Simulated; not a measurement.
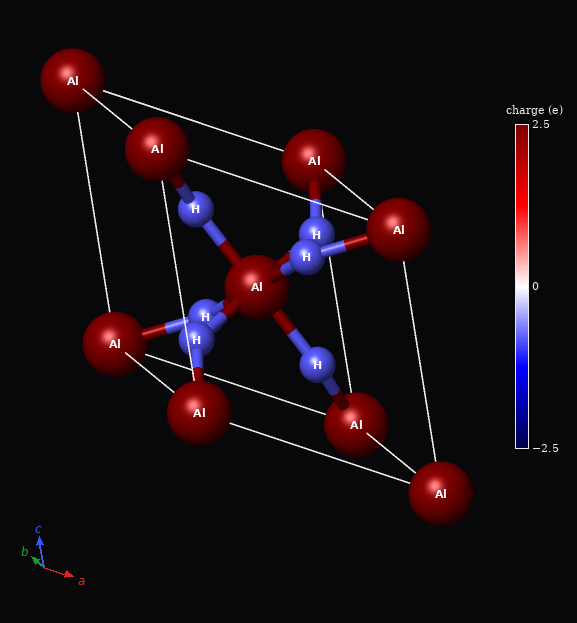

Ball-and-stick model, viewed slightly off an axis. The parallelepiped is the simulation cell. The atoms of this AlH3 cell are coloured by their Bader charge.

Setup: unnamed code, DFT, PAW plane waves, r2SCAN; a basis cut at 500 eV, 8×8×8 k-points, Gaussian smearing of 0.018 eV, no spin polarisation. The pressure of the cell is 12 GPa.

Which atoms are positive and which negative?

Answer. Most positive: Al; most negative: H. Charges: about Al +2.4 e; H -0.8 e.

The picture shows a structure as deposited in the Crystallography Open Database, scaled to 101.0 % of the listed volume; the geometry isn't optimised. It was run through an electronic-structure code as a DFT input.

At this level of theory the cell isn't at rest (compressed, at 12 GPa), so its distances can differ from those at equilibrium, the more so the softer the solid.

The run behind this (8 atoms in its input) needed 57 s of wall time on one thread of Arm Neoverse V2, with a peak memory of 0.5 GiB. The host was shared, so the time is rough. The program was a development build.
